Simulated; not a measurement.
**Molecular dynamics, with input and output: BN (part 1 of 5)**

System: BN (16 atoms in the cell).
Method: DFT PBE+D3(BJ), scalar-relativistic, plane waves, PAW, no spin polarisation.

The structure derives from an entry of the Crystallography Open Database. It belongs to a series of runs on one base structure; here: dynamics (NVT, Langevin thermostat) at 1800 K, volume × 1.06. Figures and captions count atoms from 1; the log counts them from 0 in places.

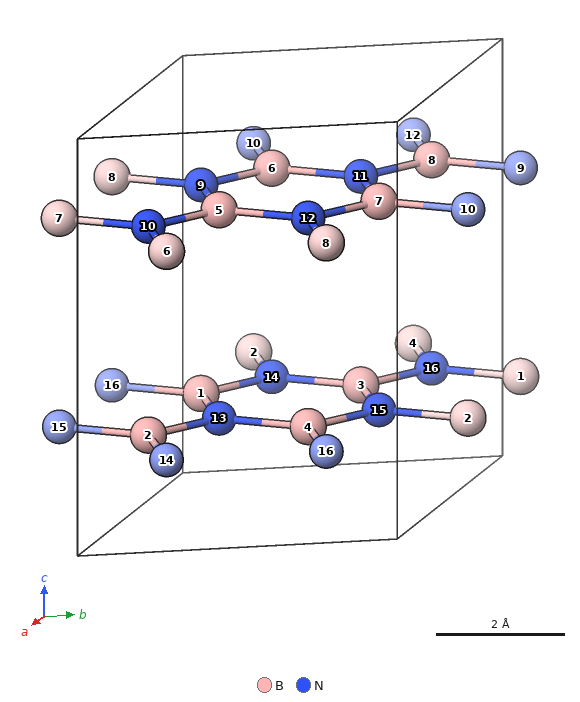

The structure as given in the input (ball-and-stick view of the cell of the calculation, seen slightly off an axis; neighbours outside the cell are drawn fainter; atoms are numbered from 1 in the order of the input). Near neighbours in the crystal (not all of them lie inside the picture): B has 3 N at 1.47 Å; N has 3 B at 1.47 Å.

The input
```yaml
crystal:
  lattice:
    - [2.553102049, -4.4221024657, 0.0]
    - [2.5531020489, 4.4221024657, 0.0]
    - [0.0, 0.0, 6.7918449327]
  atoms:
    - { symbol: B, position: [0.3333333333, 0.1666666667, 0.25] }
    - { symbol: B, position: [0.8333333333, 0.1666666667, 0.25] }
    - { symbol: B, position: [0.3333333333, 0.6666666667, 0.25] }
    - { symbol: B, position: [0.8333333333, 0.6666666667, 0.25] }
    - { symbol: B, position: [0.6666666667, 0.3333333333, 0.75] }
    - { symbol: B, position: [0.1666666667, 0.3333333333, 0.75] }
    - { symbol: B, position: [0.6666666667, 0.8333333333, 0.75] }
    - { symbol: B, position: [0.1666666667, 0.8333333333, 0.75] }
    - { symbol: "N", position: [0.3333333333, 0.1666666667, 0.75] }
    - { symbol: "N", position: [0.8333333333, 0.1666666667, 0.75] }
    - { symbol: "N", position: [0.3333333333, 0.6666666667, 0.75] }
    - { symbol: "N", position: [0.8333333333, 0.6666666667, 0.75] }
    - { symbol: "N", position: [0.6666666667, 0.3333333333, 0.25] }
    - { symbol: "N", position: [0.1666666667, 0.3333333333, 0.25] }
    - { symbol: "N", position: [0.6666666667, 0.8333333333, 0.25] }
    - { symbol: "N", position: [0.1666666667, 0.8333333333, 0.25] }
basis:
  ecutwfc: 420
kpoints:
  mp_grid: { grid: [3, 3, 2], shift: [0.0, 0.0, 0.5] }
hamiltonian:
  xc: pbe
  dispersion: d3bj
scf:
  occupations: { method: fermi_dirac, width: 0.1551 }
  lower_state_search: "off"
  convergence: { dr2_threshold: 1.0e-07 }
output:
  forces: true
  stress: true
md:
  timestep: 1.5
  n_steps: 85
  ensemble: nvt_langevin
  temperature: 1800.0
  initial_velocities: maxwell_boltzmann
  seed: 24862
  friction: 0.05
```

Command:
```bash
dft run input.yaml --threads 4 --pin off --max-ram 5120MiB --backend cpu --events-out ev --progress --plain --runs-dir out
```

What the program printed
```
Warning: md: disabling space-group detection — thermal motion breaks the input geometry's symmetry, so no spatial operation reduces the k-mesh or symmetrises the density; time reversal is kept, so that k and −k are solved as one point where they differ and the mesh holds both, and exact exchange and, on two spinor components, a DFT+U term hold to it where the run has them: on two components no moment then forms, and a state that bears one, which a typed moment (crystal.atoms[].spin; refused beside efield: under a hybrid functional) reaches, can lie lower, under hf by electronvolts; crystal.symmetry.detect: false (a key that needs symmetry detection or time reversal refuses this as the deck is read) with time_reversal: false beside it drops time reversal too
Warning: output.stress: scf.convergence.dr2_threshold = 1e-7 eV (the SCF's general default) is looser than the 1.6e-9 eV advised for a printed stress (1e-10 eV for each atom of the cell: 16). What an SCF threshold leaves in a stress goes as its square root, and in the free energy as the threshold itself, and one threshold admits the most on a small cell: of the crystals measured, under no hybrid functional and no lock of the moments, on runs that ended without the residual-converged pass, on stresses that held no estimate of that error, the worst erred by over 100 MPa in a component at 1e-7 eV an atom and by under 5 at 1e-10. Set scf.convergence.dr2_threshold to 1.6e-9 eV or tighter. The threshold is an SCF's pass mark: one that does not reach it within its budget of iterations ends unconverged, or closes short of it on a stop that the run arms, and scf.convergence.dr2_threshold's page says what that costs each kind of run
band count auto-derived: 49 (N_el = 64.0; filled up to band 32; 48 by the electrons, moments and atoms)
Engine: dft, aarch64-unknown-linux-gnu
Pseudopotentials: kind: paw
Pseudopotential: B, paw, valence charge 3, recommended cutoff 420 eV (normal), B.paw
Pseudopotential: N, paw, valence charge 5, recommended cutoff 420 eV (normal), N.paw
Functional definition: PBE
  parameter kappa = 0.804
  parameter beta = 0.06672455060314922
  exchange = pbe_x(kappa = kappa, mu = beta*pi^2/3)
  correlation = pbe_c(beta = beta)
Crystal: 16 atoms, lattice volume = 153.361 Å³
Basis set: ecut = 420 eV, 3017 PW (Γ), exchange–correlation on 72×72×96 points (8 copies of the dense FFT grid, shifted against one another)
Bands: 49, of which v1, the nominal top of the filled ones, is band 32 counted from 1 (31 counted from 0)
Symmetry: 1 space group operations
k-points: 9 of 18 (time reversal used)
Non-local potential: B, projectors of the file, l = 0: 2, l = 1: 2, l = 2: 1
Non-local potential: N, projectors of the file, l = 0: 2, l = 1: 2, l = 2: 1
PAW form: soft (Blöchl's): semilocal exchange-correlation on the pseudo side does not see the compensation charge
PAW one-centre angular grid: B, 110 points (default); XC on 64 Gauss nodes
PAW one-centre angular grid: N, 110 points (default); XC on 64 Gauss nodes
Initial density: superposition of atomic densities (neutral atoms: chi_scale 0, normalization atom), corrected by the library's trained network
Initial wavefunctions: pseudopotential atomic-orbital guess
Functional: x = pbe(κ = 0.804, μ = 0.2195149727645171), c = pbe(β = 0.06672455060314922)
SCF iter   1: F=—  HF=-4341.156266 eV  |F-HF|=—  |Δ(HF+E_count)|=         —  Δρ=2.10e-3  dr2=2.69e-3  ethr=1.77e-3  ⟨swp⟩=7.8  Hψ=2109  notcnv=0  defer=6
preconditioner: auto → Resta (q_TF=auto, 2.358 Å⁻¹)  ε∞=3.4  [insulator: Δε(μ)=4.318 eV  Ē_g=15.488 eV  σ=0.155 eV  W_gap=1.00  n_scr=34 (ndim 8)  ℏωp=24.0 eV  f_vac=0.030  D(μ)=0.00/eV (n_scr^D=0)  ε∞_Penn≈3.4]
SCF iter   2: F=—  HF=-4341.160417 eV  |F-HF|=—  |Δ(HF+E_count)|=   4.15e-3  Δρ=9.43e-4  dr2=3.09e-4  ethr=4.21e-6  ⟨swp⟩=2.0  Hψ=772  notcnv=0  defer=6
SCF iter   3: F=—  HF=-4341.161626 eV  |F-HF|=—  |Δ(HF+E_count)|=   1.21e-3  Δρ=4.20e-4  dr2=7.08e-5  ethr=4.83e-7  ⟨swp⟩=3.0  Hψ=723  notcnv=0  defer=6
SCF iter   4: F=—  HF=-4341.161986 eV  |F-HF|=—  |Δ(HF+E_count)|=   3.60e-4  Δρ=3.51e-5  dr2=1.57e-6  ethr=1.11e-7  ⟨swp⟩=2.0  Hψ=672  notcnv=0  defer=6
SCF iter   5: F=—  HF=-4341.161990 eV  |F-HF|=—  |Δ(HF+E_count)|=   4.54e-6  Δρ=9.55e-6  dr2=1.03e-7  ethr=2.46e-9  ⟨swp⟩=2.0  Hψ=672  notcnv=0  defer=6
SCF iter   6: F=-4341.161990 eV  HF=-4341.161991 eV  |F-HF|=5.07e-9  |Δ(HF+E_count)|=   7.84e-8  Δρ=4.28e-6  dr2=2.19e-8  ethr=1.56e-10  ⟨swp⟩=4.0  Hψ=1291  notcnv=0
SCF 1 converged in 6 iterations: F = -4341.161990 eV  dr2 = 2.19e-8
  greatest PAW one-centre occupation: 0.791 electrons in one spin orbital (limit 2), on the N atom at site 11 (counted from 0), in its partial waves of l = 0
md step     0: t =     0.00 fs  T =  1687.5 K  F+E_penalty+E_count = -4341.16199050 eV  E_kin = 3.490020 eV  P_inst = -9.6643 GPa  (6 SCF iters)
Initial density: handed on by an earlier stage of this run
Initial wavefunctions: those handed on with the density
iter 1 solved again at ethr=1.45e-4 eV; its pass at ethr=3.10e-3 eV (dr2=9.25e-2 eV) is discarded
SCF iter   1: F=—  HF=-4340.997953 eV  |F-HF|=—  |Δ(HF+E_count)|=         —  Δρ=8.06e-3  dr2=9.31e-2  ethr=1.45e-4  ⟨swp⟩=3.0  Hψ=2489  notcnv=0  defer=1
preconditioner: auto → Resta (q_TF=auto, 2.358 Å⁻¹)  ε∞=3.4  [insulator: Δε(μ)=4.241 eV  Ē_g=15.470 eV  σ=0.155 eV  W_gap=1.00  n_scr=34 (ndim 8)  ℏωp=24.0 eV  f_vac=0.027  D(μ)=0.00/eV (n_scr^D=0)  ε∞_Penn≈3.4]
SCF iter   2: F=—  HF=-4340.973336 eV  |F-HF|=—  |Δ(HF+E_count)|=   2.46e-2  Δρ=3.45e-3  dr2=1.29e-2  ethr=1.45e-4  ⟨swp⟩=2.0  Hψ=573  notcnv=0
SCF iter   3: F=—  HF=-4340.970488 eV  |F-HF|=—  |Δ(HF+E_count)|=   2.85e-3  Δρ=1.09e-3  dr2=1.21e-3  ethr=2.01e-5  ⟨swp⟩=2.1  Hψ=628  notcnv=0
SCF iter   4: F=—  HF=-4340.970389 eV  |F-HF|=—  |Δ(HF+E_count)|=   9.87e-5  Δρ=3.01e-4  dr2=1.33e-4  ethr=1.89e-6  ⟨swp⟩=2.0  Hψ=655  notcnv=0
SCF iter   5: F=—  HF=-4340.970415 eV  |F-HF|=—  |Δ(HF+E_count)|=   2.57e-5  Δρ=7.02e-5  dr2=9.59e-6  ethr=2.08e-7  ⟨swp⟩=2.3  Hψ=722  notcnv=0
SCF iter   6: F=—  HF=-4340.970451 eV  |F-HF|=—  |Δ(HF+E_count)|=   3.61e-5  Δρ=3.86e-5  dr2=2.07e-6  ethr=1.50e-8  ⟨swp⟩=2.0  Hψ=676  notcnv=0
SCF iter   7: F=—  HF=-4340.970451 eV  |F-HF|=—  |Δ(HF+E_count)|=   2.97e-8  Δρ=9.56e-6  dr2=1.23e-7  ethr=3.24e-9  ⟨swp⟩=2.0  Hψ=697  notcnv=0
SCF iter   8: F=-4340.970451 eV  HF=-4340.970451 eV  |F-HF|=6.90e-9  |Δ(HF+E_count)|=   1.47e-7  Δρ=2.27e-6  dr2=7.56e-9  ethr=1.56e-10  ⟨swp⟩=4.0  Hψ=1231  notcnv=0
SCF 2 converged in 8 iterations: F = -4340.970451 eV  dr2 = 7.56e-9
  greatest PAW one-centre occupation: 0.795 electrons in one spin orbital (limit 2), on the N atom at site 10 (counted from 0), in its partial waves of l = 0
md step     1: t =     1.50 fs  T =  1400.5 K  F+E_penalty+E_count = -4340.97045143 eV  E_kin = 2.896558 eV  P_inst = -9.8260 GPa  (8 SCF iters, 3 dispersion substeps)
[... from here on the SCF iterations and repeated set-up lines of each step are left out, up to the last step ...]
SCF 3 converged in 7 iterations: F = -4340.528807 eV  dr2 = 9.37e-8
md step     2: t =     3.00 fs  T =  1048.0 K  F+E_penalty+E_count = -4340.52880651 eV  E_kin = 2.167470 eV  P_inst = -9.7949 GPa  (7 SCF iters, 3 dispersion substeps)
SCF 4 converged in 7 iterations: F = -4340.102844 eV  dr2 = 6.23e-8
md step     3: t =     4.50 fs  T =   827.0 K  F+E_penalty+E_count = -4340.10284418 eV  E_kin = 1.710273 eV  P_inst = -9.7418 GPa  (7 SCF iters, 3 dispersion substeps)
SCF 5 converged in 7 iterations: F = -4339.822728 eV  dr2 = 8.46e-8
md step     4: t =     6.00 fs  T =   926.6 K  F+E_penalty+E_count = -4339.82272800 eV  E_kin = 1.916453 eV  P_inst = -9.5640 GPa  (7 SCF iters, 3 dispersion substeps)
SCF 6 converged in 6 iterations: F = -4339.554488 eV  dr2 = 8.13e-8
md step     5: t =     7.50 fs  T =   923.8 K  F+E_penalty+E_count = -4339.55448833 eV  E_kin = 1.910646 eV  P_inst = -9.6020 GPa  (6 SCF iters, 3 dispersion substeps)
SCF 7 converged in 6 iterations: F = -4339.347997 eV  dr2 = 8.26e-8
md step     6: t =     9.00 fs  T =   842.6 K  F+E_penalty+E_count = -4339.34799719 eV  E_kin = 1.742534 eV  P_inst = -9.8114 GPa  (6 SCF iters, 3 dispersion substeps)
SCF 8 converged in 6 iterations: F = -4339.246815 eV  dr2 = 8.35e-8
md step     7: t =    10.50 fs  T =  1040.8 K  F+E_penalty+E_count = -4339.24681543 eV  E_kin = 2.152528 eV  P_inst = -9.7546 GPa  (6 SCF iters, 3 dispersion substeps)
SCF 9 converged in 7 iterations: F = -4339.235233 eV  dr2 = 8.93e-9
md step     8: t =    12.00 fs  T =  1010.6 K  F+E_penalty+E_count = -4339.23523334 eV  E_kin = 2.090068 eV  P_inst = -10.2023 GPa  (7 SCF iters, 3 dispersion substeps)
SCF 10 converged in 6 iterations: F = -4339.316380 eV  dr2 = 9.80e-8
md step     9: t =    13.50 fs  T =  1246.0 K  F+E_penalty+E_count = -4339.31638034 eV  E_kin = 2.577012 eV  P_inst = -10.2534 GPa  (6 SCF iters, 3 dispersion substeps)
SCF 11 converged in 8 iterations: F = -4339.296186 eV  dr2 = 8.61e-9
md step    10: t =    15.00 fs  T =  1369.7 K  F+E_penalty+E_count = -4339.29618630 eV  E_kin = 2.832746 eV  P_inst = -10.1343 GPa  (8 SCF iters, 3 dispersion substeps)
SCF 12 converged in 6 iterations: F = -4339.064820 eV  dr2 = 9.13e-8
md step    11: t =    16.50 fs  T =  1271.0 K  F+E_penalty+E_count = -4339.06481955 eV  E_kin = 2.628658 eV  P_inst = -9.8465 GPa  (6 SCF iters, 3 dispersion substeps)
SCF 13 converged in 7 iterations: F = -4338.779853 eV  dr2 = 1.31e-8
md step    12: t =    18.00 fs  T =  1416.0 K  F+E_penalty+E_count = -4338.77985296 eV  E_kin = 2.928533 eV  P_inst = -8.8575 GPa  (7 SCF iters, 3 dispersion substeps)
SCF 14 converged in 6 iterations: F = -4338.522894 eV  dr2 = 6.30e-8
md step    13: t =    19.50 fs  T =  1191.8 K  F+E_penalty+E_count = -4338.52289367 eV  E_kin = 2.464836 eV  P_inst = -8.3449 GPa  (6 SCF iters, 3 dispersion substeps)
SCF 15 converged in 6 iterations: F = -4338.358148 eV  dr2 = 9.63e-8
md step    14: t =    21.00 fs  T =  1369.5 K  F+E_penalty+E_count = -4338.35814840 eV  E_kin = 2.832303 eV  P_inst = -7.6314 GPa  (6 SCF iters, 3 dispersion substeps)
SCF 16 converged in 7 iterations: F = -4338.287923 eV  dr2 = 1.60e-8
md step    15: t =    22.50 fs  T =  1320.1 K  F+E_penalty+E_count = -4338.28792266 eV  E_kin = 2.730229 eV  P_inst = -7.6458 GPa  (7 SCF iters, 3 dispersion substeps)
SCF 17 converged in 7 iterations: F = -4338.417077 eV  dr2 = 1.77e-8
md step    16: t =    24.00 fs  T =  1433.4 K  F+E_penalty+E_count = -4338.41707745 eV  E_kin = 2.964501 eV  P_inst = -7.9543 GPa  (7 SCF iters, 3 dispersion substeps)
SCF 18 converged in 7 iterations: F = -4338.656116 eV  dr2 = 1.70e-8
md step    17: t =    25.50 fs  T =  1769.1 K  F+E_penalty+E_count = -4338.65611642 eV  E_kin = 3.658828 eV  P_inst = -8.2438 GPa  (7 SCF iters, 3 dispersion substeps)
SCF 19 converged in 7 iterations: F = -4338.720953 eV  dr2 = 2.98e-8
md step    18: t =    27.00 fs  T =  2342.5 K  F+E_penalty+E_count = -4338.72095336 eV  E_kin = 4.844645 eV  P_inst = -7.7720 GPa  (7 SCF iters, 3 dispersion substeps)
SCF 20 converged in 6 iterations: F = -4338.316305 eV  dr2 = 6.10e-8
md step    19: t =    28.50 fs  T =  2272.5 K  F+E_penalty+E_count = -4338.31630547 eV  E_kin = 4.699948 eV  P_inst = -7.2103 GPa  (6 SCF iters, 3 dispersion substeps)
SCF 21 converged in 8 iterations: F = -4337.564232 eV  dr2 = 2.65e-8
md step    20: t =    30.00 fs  T =  1872.0 K  F+E_penalty+E_count = -4337.56423227 eV  E_kin = 3.871558 eV  P_inst = -6.2935 GPa  (8 SCF iters, 3 dispersion substeps)
SCF 22 converged in 7 iterations: F = -4336.971192 eV  dr2 = 3.51e-8
md step    21: t =    31.50 fs  T =  1468.9 K  F+E_penalty+E_count = -4336.97119249 eV  E_kin = 3.037889 eV  P_inst = -5.5620 GPa  (7 SCF iters, 3 dispersion substeps)
SCF 23 converged in 7 iterations: F = -4336.845538 eV  dr2 = 1.89e-8
md step    22: t =    33.00 fs  T =  1326.7 K  F+E_penalty+E_count = -4336.84553786 eV  E_kin = 2.743825 eV  P_inst = -5.4614 GPa  (7 SCF iters, 3 dispersion substeps)
SCF 24 converged in 6 iterations: F = -4337.078099 eV  dr2 = 9.55e-8
md step    23: t =    34.50 fs  T =  1214.9 K  F+E_penalty+E_count = -4337.07809890 eV  E_kin = 2.512633 eV  P_inst = -6.2685 GPa  (6 SCF iters, 3 dispersion substeps)
SCF 25 converged in 7 iterations: F = -4337.486531 eV  dr2 = 3.82e-8
md step    24: t =    36.00 fs  T =  1542.8 K  F+E_penalty+E_count = -4337.48653126 eV  E_kin = 3.190797 eV  P_inst = -7.0811 GPa  (7 SCF iters, 3 dispersion substeps)
SCF 26 converged in 7 iterations: F = -4337.835507 eV  dr2 = 1.64e-8
md step    25: t =    37.50 fs  T =  1718.2 K  F+E_penalty+E_count = -4337.83550707 eV  E_kin = 3.553588 eV  P_inst = -8.1537 GPa  (7 SCF iters, 3 dispersion substeps)
SCF 27 converged in 7 iterations: F = -4338.074851 eV  dr2 = 1.74e-8
md step    26: t =    39.00 fs  T =  1849.8 K  F+E_penalty+E_count = -4338.07485064 eV  E_kin = 3.825624 eV  P_inst = -9.1204 GPa  (7 SCF iters, 3 dispersion substeps)
SCF 28 converged in 6 iterations: F = -4338.070574 eV  dr2 = 9.40e-8
md step    27: t =    40.50 fs  T =  2172.2 K  F+E_penalty+E_count = -4338.07057380 eV  E_kin = 4.492384 eV  P_inst = -9.4251 GPa  (6 SCF iters, 3 dispersion substeps)
SCF 29 converged in 7 iterations: F = -4337.764881 eV  dr2 = 1.72e-8
md step    28: t =    42.00 fs  T =  2042.3 K  F+E_penalty+E_count = -4337.76488134 eV  E_kin = 4.223788 eV  P_inst = -9.5033 GPa  (7 SCF iters, 3 dispersion substeps)
SCF 30 converged in 7 iterations: F = -4337.380148 eV  dr2 = 2.45e-8
md step    29: t =    43.50 fs  T =  1787.1 K  F+E_penalty+E_count = -4337.38014771 eV  E_kin = 3.696010 eV  P_inst = -9.0724 GPa  (7 SCF iters, 3 dispersion substeps)
SCF 31 converged in 8 iterations: F = -4337.038197 eV  dr2 = 8.73e-9
md step    30: t =    45.00 fs  T =  2020.4 K  F+E_penalty+E_count = -4337.03819733 eV  E_kin = 4.178422 eV  P_inst = -7.7503 GPa  (8 SCF iters, 3 dispersion substeps)
SCF 32 converged in 7 iterations: F = -4336.751025 eV  dr2 = 1.45e-8
md step    31: t =    46.50 fs  T =  1949.2 K  F+E_penalty+E_count = -4336.75102490 eV  E_kin = 4.031171 eV  P_inst = -6.6817 GPa  (7 SCF iters, 3 dispersion substeps)
SCF 33 converged in 7 iterations: F = -4336.494327 eV  dr2 = 1.41e-8
md step    32: t =    48.00 fs  T =  1765.8 K  F+E_penalty+E_count = -4336.49432662 eV  E_kin = 3.652027 eV  P_inst = -5.8633 GPa  (7 SCF iters, 3 dispersion substeps)
SCF 34 converged in 6 iterations: F = -4336.421045 eV  dr2 = 7.49e-8
md step    33: t =    49.50 fs  T =  1666.8 K  F+E_penalty+E_count = -4336.42104522 eV  E_kin = 3.447144 eV  P_inst = -5.3664 GPa  (6 SCF iters, 3 dispersion substeps)
SCF 35 converged in 7 iterations: F = -4336.718652 eV  dr2 = 4.91e-8
md step    34: t =    51.00 fs  T =  1793.3 K  F+E_penalty+E_count = -4336.71865212 eV  E_kin = 3.708801 eV  P_inst = -5.4719 GPa  (7 SCF iters, 3 dispersion substeps)
SCF 36 converged in 6 iterations: F = -4337.200207 eV  dr2 = 5.64e-8
md step    35: t =    52.50 fs  T =  2037.5 K  F+E_penalty+E_count = -4337.20020702 eV  E_kin = 4.213947 eV  P_inst = -6.1309 GPa  (6 SCF iters, 3 dispersion substeps)
SCF 37 converged in 7 iterations: F = -4337.436327 eV  dr2 = 1.34e-8
md step    36: t =    54.00 fs  T =  1878.7 K  F+E_penalty+E_count = -4337.43632659 eV  E_kin = 3.885361 eV  P_inst = -7.0066 GPa  (7 SCF iters, 3 dispersion substeps)
SCF 38 converged in 7 iterations: F = -4337.455541 eV  dr2 = 9.65e-9
md step    37: t =    55.50 fs  T =  1899.7 K  F+E_penalty+E_count = -4337.45554061 eV  E_kin = 3.928954 eV  P_inst = -7.2256 GPa  (7 SCF iters, 3 dispersion substeps)
SCF 39 converged in 7 iterations: F = -4337.405411 eV  dr2 = 3.27e-8
md step    38: t =    57.00 fs  T =  1976.3 K  F+E_penalty+E_count = -4337.40541059 eV  E_kin = 4.087289 eV  P_inst = -7.2841 GPa  (7 SCF iters, 3 dispersion substeps)
SCF 40 converged in 7 iterations: F = -4337.327327 eV  dr2 = 1.57e-8
md step    39: t =    58.50 fs  T =  1796.0 K  F+E_penalty+E_count = -4337.32732717 eV  E_kin = 3.714371 eV  P_inst = -7.7772 GPa  (7 SCF iters, 3 dispersion substeps)
SCF 41 converged in 8 iterations: F = -4337.240250 eV  dr2 = 1.12e-8
md step    40: t =    60.00 fs  T =  1288.4 K  F+E_penalty+E_count = -4337.24025009 eV  E_kin = 2.664604 eV  P_inst = -8.7532 GPa  (8 SCF iters, 3 dispersion substeps)
SCF 42 converged in 7 iterations: F = -4337.319847 eV  dr2 = 1.83e-8
md step    41: t =    61.50 fs  T =  1394.1 K  F+E_penalty+E_count = -4337.31984726 eV  E_kin = 2.883248 eV  P_inst = -9.0985 GPa  (7 SCF iters, 3 dispersion substeps)
SCF 43 converged in 7 iterations: F = -4337.469492 eV  dr2 = 3.15e-8
md step    42: t =    63.00 fs  T =  1645.1 K  F+E_penalty+E_count = -4337.46949180 eV  E_kin = 3.402259 eV  P_inst = -9.3280 GPa  (7 SCF iters, 3 dispersion substeps)
SCF 44 converged in 7 iterations: F = -4337.490730 eV  dr2 = 2.09e-8
md step    43: t =    64.50 fs  T =  1696.1 K  F+E_penalty+E_count = -4337.49073036 eV  E_kin = 3.507825 eV  P_inst = -9.4958 GPa  (7 SCF iters, 3 dispersion substeps)
SCF 45 converged in 7 iterations: F = -4337.524735 eV  dr2 = 1.97e-8
```

Run time: the PBE+D3(BJ) dynamics run behind this (16 atoms in its input) took 4.2 min on 4 threads (processor not recorded). The program was a development build.
